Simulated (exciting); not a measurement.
## A series of single points on Cu

System: Cu (1 atom in the cell).
Method: Kohn-Sham DFT of a periodic cell, PBE, all-electron LAPW+lo, shipped species files, no spin polarisation (exciting sodium).

The 6 runs differ only in the geometry, by an even scaling of the cell at fixed fractional positions. The structure derives from a Materials Project entry.

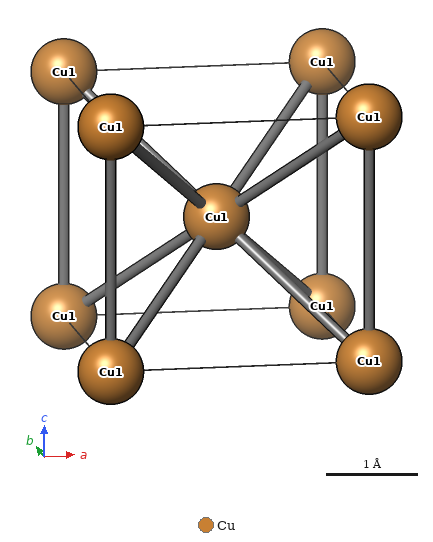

Figure 1. The structure of run 4 (ball-and-stick view of the cell 2 times as large as that of the calculation, set on its symmetry axes, seen at an oblique angle; atoms are numbered from 1 in the order of the input).

**Input of run 4**
```
<input>
  <title>Cu</title>
  <structure speciespath="./" tshift="false">
    <crystal scale="1">
      <basevect>-2.744540942384 2.744540942384 2.617638872687</basevect>
      <basevect>2.744540942384 -2.744540942384 2.617638872687</basevect>
      <basevect>2.744540942384 2.744540942384 -2.617638872687</basevect>
    </crystal>
    <species speciesfile="Cu.xml" rmt="2">
      <atom coord="0.000000000000 0.000000000000 0.000000000000"/>
    </species>
  </structure>
  <groundstate do="fromscratch" ngridk="13 13 13" rgkmax="9" gmaxvr="14" lmaxapw="10" lmaxmat="10" lmaxvr="8" xctype="GGA_PBE" stype="Fermi Dirac" swidth="0.00183747" nempty="12" ValenceRelativity="iora*" epsengy="1e-05" epspot="1e-05" maxscl="60" outputlevel="normal"/>
</input>
```

Command:
```bash
OMP_NUM_THREADS=1 exciting_smp
```

Lattice vectors (Å) and fractional positions of run 4:
```
  -1.452349    1.452349    1.385195
   1.452349   -1.452349    1.385195
   1.452349    1.452349   -1.385195
Cu  0.000000  0.000000  0.000000
```

Run 2 has the same physical settings and fractional positions; its lattice vectors (Å) are:
```
  -1.433110    1.433110    1.366846
   1.433110   -1.433110    1.366846
   1.433110    1.433110   -1.366846
```

**Results, with one run withheld**

| run | volume per atom (Å³) | free energy per atom, from the lowest run given (meV) |
| --- | --- | --- |
| 1 | 11.000 | 43.69 |
| 2 | 11.229 | ? |
| 3 | 11.458 | 11.61 |
| 4 | 11.687 | 3.46 |
| 5 | 11.916 | 0.00 |
| 6 | 12.146 | 0.09 |

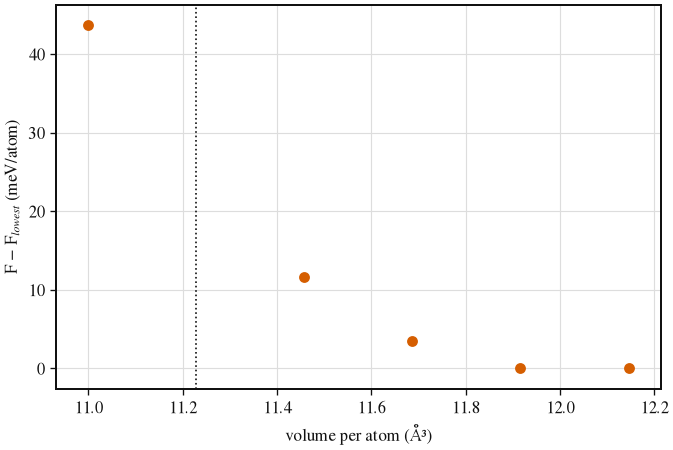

Figure 2. Free energy per atom of the runs given; the dotted line marks run 2.

What should run 2 give?

A cubic polynomial in V^(−2/3) (the Birch–Murnaghan form), fitted to the 5 runs given, misses them by at most 0.09 meV per atom. With x = V^(−2/3) − 0.19481 Å⁻², it reads F = 5.1054 + 2667.8 x + 3.3127e+05 x² + 2.3321e+06 x³ (meV per atom). At run 2 it gives 24.68 meV per atom, and the run itself gives 24.65. The fit has its minimum at 12.018 Å³ per atom, where V d²F/dV² gives 130 GPa. Cell shape and fractional positions are held, so this is the stiffness under even scaling; the relaxed bulk modulus wasn't computed.

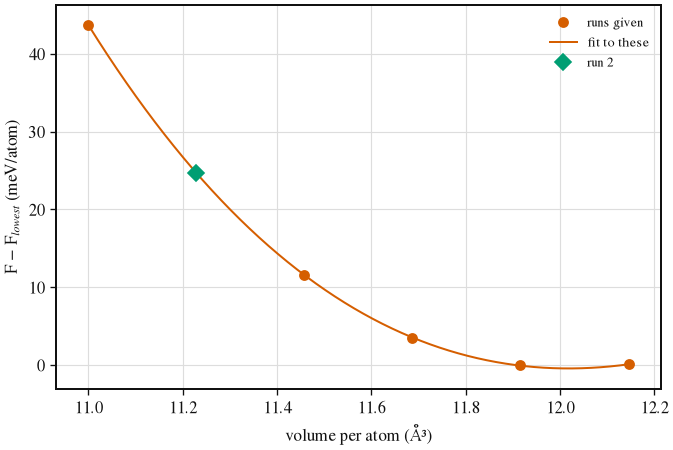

Figure 3. The fit and the withheld run.

**Some lines of the output (run 2)**
```
[...]
 Fermi energy                               :         0.32022113
 DOS at Fermi energy (states/Ha/cell)       :         8.44772929
 Absolute change in total energy   (target) :  0.204722E-03  ( 0.100000E-04)
 Total energy                               :     -1655.02994741
 Fermi energy                               :         0.32022125
 DOS at Fermi energy (states/Ha/cell)       :         8.44771903
 Absolute change in total energy   (target) :  0.242505E-04  ( 0.100000E-04)
 Total energy                               :     -1655.02994849
 DOS at Fermi energy (states/Ha/cell)       :         8.44771966
 Absolute change in total energy   (target) :  0.108347E-05  ( 0.100000E-04)
 Total energy                               :     -1655.02994868
 Absolute change in total energy   (target) :  0.192286E-06  ( 0.100000E-04)
 Total energy                               :     -1655.02994871
 DOS at Fermi energy (states/Ha/cell)       :         8.44771967
```

Wall-clock times: PBE equation of state (5 runs), 50 to 54 s each; PBE single point, 74 s. They ran on one thread of Arm Neoverse V1. Each time covers all that its run computed. The hosts were shared with other jobs.
